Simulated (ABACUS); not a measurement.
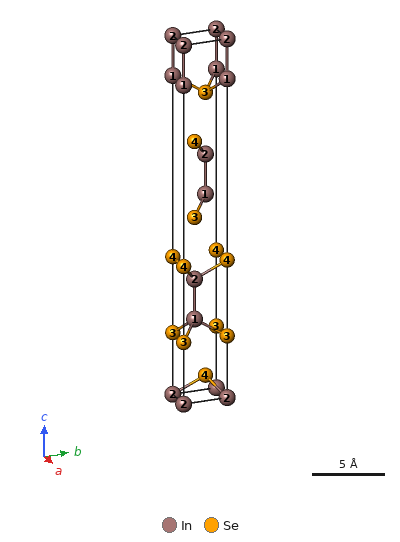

Fig. 1: The input geometry (ball-and-stick view of the cell 3 times as large as that of the calculation, set on its symmetry axes, seen slightly off an axis; atoms are numbered from 1 in the order of the input). An atom can appear more than once, as a periodic image.

## Run report: InSe, band-structure run (part 1 of 2)

- system: InSe (R3m, 4 atoms in the cell)
- method: Kohn-Sham DFT of a periodic cell, r2SCAN, SG15 ONCV 1.2 PBE, no spin polarisation (ABACUS 3.10.1)

The structure derives from an entry of the Crystallography Open Database. It belongs to a series of runs on one base structure; here: bands on the converged density.

**What the program printed**
```
ABACUS v3.10.1

               Atomic-orbital Based Ab-initio Computation at UStc

 ------------------------------------------------------------------------------------

 READING GENERAL INFORMATION
                           global_out_dir = OUT.InSe/
                           global_in_card = INPUT
                               pseudo_dir = ./
                              orbital_dir =
                                    DSIZE = 4
                                    GSIZE = 1

 READING UNITCELL INFORMATION
                                    ntype = 2
                  lattice constant (Bohr) = 1.88973
              lattice constant (Angstrom) = 1

 READING ATOM TYPE 1
                               atom label = In
                      L=0, number of zeta = 1
                      L=1, number of zeta = 1
                      L=2, number of zeta = 1
             number of atom for this type = 2

 READING ATOM TYPE 2
                               atom label = Se
                      L=0, number of zeta = 1
                      L=1, number of zeta = 1
                      L=2, number of zeta = 1
             number of atom for this type = 2

                        TOTAL ATOM NUMBER = 4
DIRECT COORDINATES
    atom                   x                   y                   z     mag                  vx                  vy                  vz
taud_In1            0.1114000000        0.1114000000        0.1114000000  0.0000        0.0000000000        0.0000000000        0.0000000000
taud_In2            0.0000000000        0.0000000000        0.0000000000  0.0000        0.0000000000        0.0000000000        0.0000000000
taud_Se1            0.8281000000        0.8281000000        0.8281000000  0.0000        0.0000000000        0.0000000000        0.0000000000
taud_Se2            0.6165000000        0.6165000000        0.6165000000  0.0000        0.0000000000        0.0000000000        0.0000000000

                          Volume (Bohr^3) = 789.205
                             Volume (A^3) = 116.948

 Lattice vectors: (Cartesian coordinate: in unit of a_0)
                   +2             +1.1547               +8.44
                   -2             +1.1547               +8.44
                   +0             -2.3094               +8.44
 Reciprocal vectors: (Cartesian coordinate: in unit of 2 pi/a_0)
                +0.25           +0.144338          +0.0394945
                -0.25           +0.144338          +0.0394945
                   +0           -0.288675          +0.0394945
 The esolver type has been set to : ksdft_pw

                PAO radial cut off (Bohr) = 7

 Read in pseudopotential file is In_ONCV_PBE-1.2.upf
                     pseudopotential type = NC
          exchange-correlation functional = PBE
                 nonlocal core correction = 0
                        valence electrons = 13
                                     lmax = 2
                           number of zeta = 0
                     number of projectors = 6
                           L of projector = 0
                           L of projector = 0
                           L of projector = 1
                           L of projector = 1
                           L of projector = 2
                           L of projector = 2
 XC functional updated to : MGGA_X_R2SCAN+MGGA_C_R2SCAN
          exchange-correlation functional = MGGA_X_R2SCAN+MGGA_C_R2SCAN
                PAO radial cut off (Bohr) = 7

 Read in pseudopotential file is Se_ONCV_PBE-1.2.upf
                     pseudopotential type = NC
          exchange-correlation functional = PBE
                 nonlocal core correction = 0
                        valence electrons = 6
                                     lmax = 2
                           number of zeta = 0
                     number of projectors = 6
                           L of projector = 0
                           L of projector = 0
                           L of projector = 1
                           L of projector = 1
                           L of projector = 2
                           L of projector = 2
 XC functional updated to : MGGA_X_R2SCAN+MGGA_C_R2SCAN
          exchange-correlation functional = MGGA_X_R2SCAN+MGGA_C_R2SCAN
     initial pseudo atomic orbital number = 0

 SETUP THE ELECTRONS NUMBER
            electron number of element In = 13
      total electron number of element In = 26
            electron number of element Se = 6
      total electron number of element Se = 12
            AUTOSET number of electrons:  = 38
                           occupied bands = 19
                                   NBANDS = 29
                                   NLOCAL = 36

%%%%%%%%%%%%%%%%%%%%%%%%%%%%%%%%%%%%%%%%%%%%%%%%%%%%%%%%%%%%%%%%%%%%%%%%%%%%%%%%%%%%%%%%%%%%%%%%%%%%%%%%%%
 Warning: the number of valence electrons in pseudopotential > 3 for In: [Kr] 4d10 5s2 5p1
 Pseudopotentials with additional electrons can yield (more) accurate outcomes, but may be less efficient.
 If you're confident that your chosen pseudopotential is appropriate, you can safely ignore this warning.
%%%%%%%%%%%%%%%%%%%%%%%%%%%%%%%%%%%%%%%%%%%%%%%%%%%%%%%%%%%%%%%%%%%%%%%%%%%%%%%%%%%%%%%%%%%%%%%%%%%%%%%%%%

 SETUP THE PLANE WAVE BASIS
 energy cutoff for charge/potential (unit:Ry) = 404
            fft grid for charge/potential = [ 108, 108, 108 ]
                        fft grid division = [ 1, 1, 1 ]
        big fft grid for charge/potential = [ 108, 108, 108 ]
                                     nbxx = 1259712
                                     nrxx = 1259712

 SETUP PLANE WAVES FOR CHARGE/POTENTIAL
                    number of plane waves = 108097
                         number of sticks = 3907

 PARALLEL PW FOR CHARGE/POTENTIAL
     PROC   COLUMNS(POT)             PW
        1           3907         108097
 --------------- sum -------------------
        1           3907         108097
                            number of |g| = 7545
                                  max |g| = 36.5354
                                  min |g| = 0

----------- Double Check Mixing Parameters Begin ------------
mixing_type: broyden
mixing_beta: 0.7
mixing_gg0: 1
mixing_gg0_min: 0.1
mixing_ndim: 8
----------- Double Check Mixing Parameters End ------------

 SETUP K-POINTS
                                    nspin = 1
                                   nkstot = 94
K-POINTS DIRECT COORDINATES
 KPOINTS    DIRECT_X    DIRECT_Y    DIRECT_Z  WEIGHT
       1  0.00000000  0.00000000  0.00000000  1.0000
       2  0.05000000  0.00000000  0.00000000  1.0000
       3  0.10000000  0.00000000  0.00000000  1.0000
       4  0.15000000  0.00000000  0.00000000  1.0000
       5  0.20000000  0.00000000  0.00000000  1.0000
       6  0.25000000  0.00000000  0.00000000  1.0000
       7  0.30000000  0.00000000  0.00000000  1.0000
       8  0.35000000  0.00000000  0.00000000  1.0000
       9  0.40000000  0.00000000  0.00000000  1.0000
      10  0.45000000  0.00000000  0.00000000  1.0000
      11  0.50000000  0.00000000  0.00000000  1.0000
      12  0.50000000  0.01791452 -0.01791452  1.0000
      13  0.50000000  0.03582903 -0.03582903  1.0000
      14  0.50000000  0.05374355 -0.05374355  1.0000
      15  0.50000000  0.07165807 -0.07165807  1.0000
      16  0.50000000  0.08957258 -0.08957258  1.0000
      17  0.50000000  0.10748710 -0.10748710  1.0000
      18  0.50000000  0.12540162 -0.12540162  1.0000
      19  0.50000000  0.14331614 -0.14331614  1.0000
      20  0.50000000  0.16123065 -0.16123065  1.0000
      21  0.50000000  0.17914517 -0.17914517  1.0000
      22  0.82085483  0.50000000  0.17914517  1.0000
      23  0.78876935  0.50000000  0.21123065  1.0000
      24  0.75668386  0.50000000  0.24331614  1.0000
      25  0.72459838  0.50000000  0.27540162  1.0000
      26  0.69251290  0.50000000  0.30748710  1.0000
      27  0.66042742  0.50000000  0.33957258  1.0000
      28  0.62834193  0.50000000  0.37165807  1.0000
      29  0.59625645  0.50000000  0.40374355  1.0000
      30  0.56417097  0.50000000  0.43582903  1.0000
[... 64 further k points ...]

           k-point number in this process = 24
       minimum distributed K point number = 23

[... K-POINTS CARTESIAN COORDINATES: 24 rows ...]

[... K-POINTS DIRECT COORDINATES: 24 rows ...]

 SETUP PLANE WAVES FOR WAVE FUNCTIONS
     energy cutoff for wavefunc (unit:Ry) = 101
              fft grid for wave functions = [ 108, 108, 108 ]
                    number of plane waves = 15953
                         number of sticks = 1087

 PARALLEL PW FOR WAVE FUNCTIONS
     PROC   COLUMNS(POT)             PW
        1           1087          15953
 --------------- sum -------------------
        1           1087          15953

 SETUP NONLOCAL PSEUDOPOTENTIALS IN PLANE WAVE BASIS
 In non-local projectors:
 projector 1 L=0
 projector 2 L=0
 projector 3 L=1
 projector 4 L=1
 projector 5 L=2
 projector 6 L=2
 Se non-local projectors:
 projector 1 L=0
 projector 2 L=0
 projector 3 L=1
 projector 4 L=1
 projector 5 L=2
 projector 6 L=2
      TOTAL NUMBER OF NONLOCAL PROJECTORS = 72

 Init Non-Local PseudoPotential table :
 Init Non-Local-Pseudopotential done.

                                     npwx = 13560

 -------------------------------------------
 NONSELF-CONSISTENT
 -------------------------------------------

                                 init_chg = file
 try to read charge from file
 Read in the charge density: OUT.InSe//InSe-CHARGE-DENSITY.restart
 try to read kinetic energy density from file
 Read in the kinetic energy density: OUT.InSe//InSe-TAU-DENSITY.restart

 PW ALGORITHM --------------- ION=   1  ELEC=   1--------------------------------

 k(1/94) Iter steps (avg)=34 threshold=1e-07
 k(2/94) Iter steps (avg)=42 threshold=1e-07
 k(3/94) Iter steps (avg)=38 threshold=1e-07

 k(4/94) Iter steps (avg)=35 threshold=1e-07

 k(5/94) Iter steps (avg)=26 threshold=1e-07
 k(6/94) Iter steps (avg)=19 threshold=1e-07

 k(7/94) Iter steps (avg)=19 threshold=1e-07
 k(8/94) Iter steps (avg)=20 threshold=1e-07

 k(9/94) Iter steps (avg)=20 threshold=1e-07
 k(10/94) Iter steps (avg)=21 threshold=1e-07

 k(11/94) Iter steps (avg)=17 threshold=1e-07
 k(12/94) Iter steps (avg)=21 threshold=1e-07
 k(13/94) Iter steps (avg)=20 threshold=1e-07

 k(14/94) Iter steps (avg)=23 threshold=1e-07
 k(15/94) Iter steps (avg)=22 threshold=1e-07
 k(16/94) Iter steps (avg)=20 threshold=1e-07
 k(17/94) Iter steps (avg)=21 threshold=1e-07
 k(18/94) Iter steps (avg)=20 threshold=1e-07
 k(19/94) Iter steps (avg)=20 threshold=1e-07
 k(20/94) Iter steps (avg)=22 threshold=1e-07
 k(21/94) Iter steps (avg)=23 threshold=1e-07
 k(22/94) Iter steps (avg)=23 threshold=1e-07
 k(23/94) Iter steps (avg)=25 threshold=1e-07
 k(24/94) Iter steps (avg)=22 threshold=1e-07
[... levels at 24 k points of this process ...]

 Density error is 0.00000000000
                          Error Threshold = 1.00000000000e-07
----------------------------------------------------------
     Energy           Rydberg                 eV
----------------------------------------------------------
 E_KohnSham     -245.4893571990      -3340.0540562631
 E_KS(sigma->0) -245.4893520490      -3340.0539861939
 E_Harris       -245.4893571990      -3340.0540562631
 E_band         -9.9908099475        -135.9319429204
 E_one_elec     -109.6576991592      -1491.9695381352
 E_Hartree      73.6353898617        1001.8608765704
 E_xc           -34.6887213414       -471.9642665768
 E_Ewald        -174.7783162601      -2377.9809879830
 E_entropy(-TS) -0.0000103000        -0.0001401384
 E_descf        0.0000000000         0.0000000000
 E_exx          0.0000000000         0.0000000000
 E_Fermi        0.5065728384         6.8922770537
----------------------------------------------------------
```
